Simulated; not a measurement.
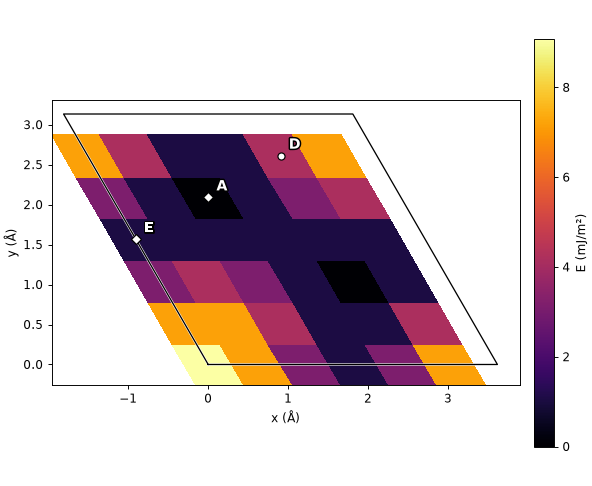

A bilayer of two HfS₂ sheets (1T type), the upper one turned by 180 degrees about the normal (6 atoms in the cell). The upper layer of a bilayer is slid over the lower one; relaxed at each slide: nothing; the origin of the map has S4 above S3; the distance between the facing planes is held at 3.84 Å. Places are given modulo a cell vector. The map is drawn in real space over the plane of the slide. The grid has 6 × 6 points; 7 points were computed and 29 follow by symmetry. Energies are in mJ/m², from the lowest grid point. At a held distance the lowest stacking need not be the one that binds best once the distance relaxes. Method: DFT PBE+D3(BJ), scalar-relativistic, plane waves, PAW. Settings: cutoff 420 eV, k-mesh 9×9×1, gaussian smearing 0.05 eV, no spin polarisation.

The picture shows one coloured cell a grid point, the outline of one cell of the plane, lettered points.

**What kind of point is each of A, D, E: minimum, saddle, maximum or slope?**

A: minimum; D: on a slope; E: saddle point. (In these two coordinates alone; a stationary point may lie a little off the grid point.)

**Rank the lettered points by energy, lowest first.**

A (0.0 mJ/m²), E (1.1 mJ/m²), D (4.2 mJ/m²).

PAW datasets: the set soft_1.

Timing: the run behind this (6 atoms in its input) took 3.3 min of wall time on one thread of Intel Xeon Platinum 8488C (Sapphire Rapids). Command: `dft run input.yaml --threads 1 --pin off --max-ram 3072MiB --backend cpu --events-out ev --progress --plain --runs-dir out`. The host was shared with other jobs. The program was a development build.
